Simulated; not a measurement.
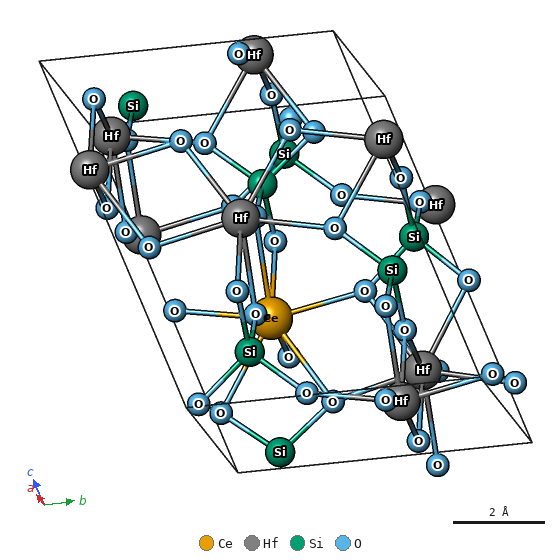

Ball-and-stick drawing of the structure, looking from a general direction. The supercell is drawn as a box. The host is HfSiO$_{4}$, in a cell of 36 sites, and the cell is neutral.

Name the defect and give its surroundings.

Answer. Cerium on a hafnium site (a substitutional impurity). It is bonded to eight O at about 2.2 to 2.4 Å. Some metal-metal contacts may not be counted.

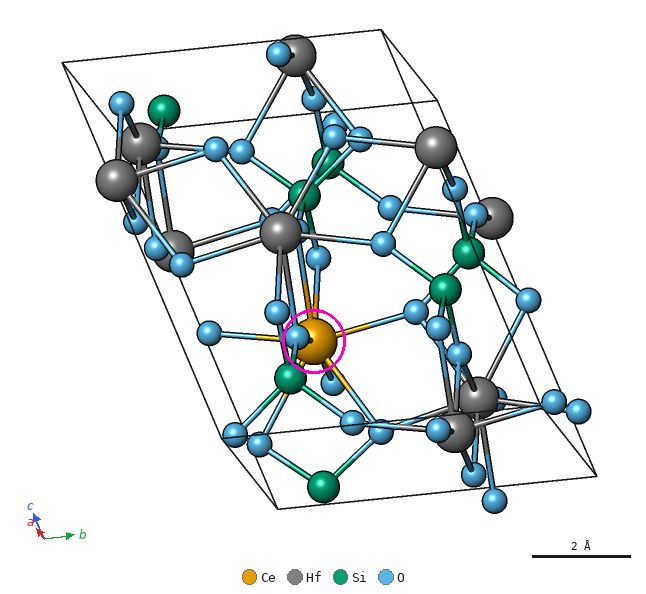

The same cell with a ring at the defect's site.

The atoms were relaxed in the host's cell with DFT PBE+U, scalar-relativistic, plane waves, PAW.

Timing: the PBE+U relaxation behind this (36 atoms in its input) took 29 s on 8 threads of Arm Neoverse V1, with a peak memory of 1.8 GiB. The machine was shared, so the time is rough. The program was a development build.
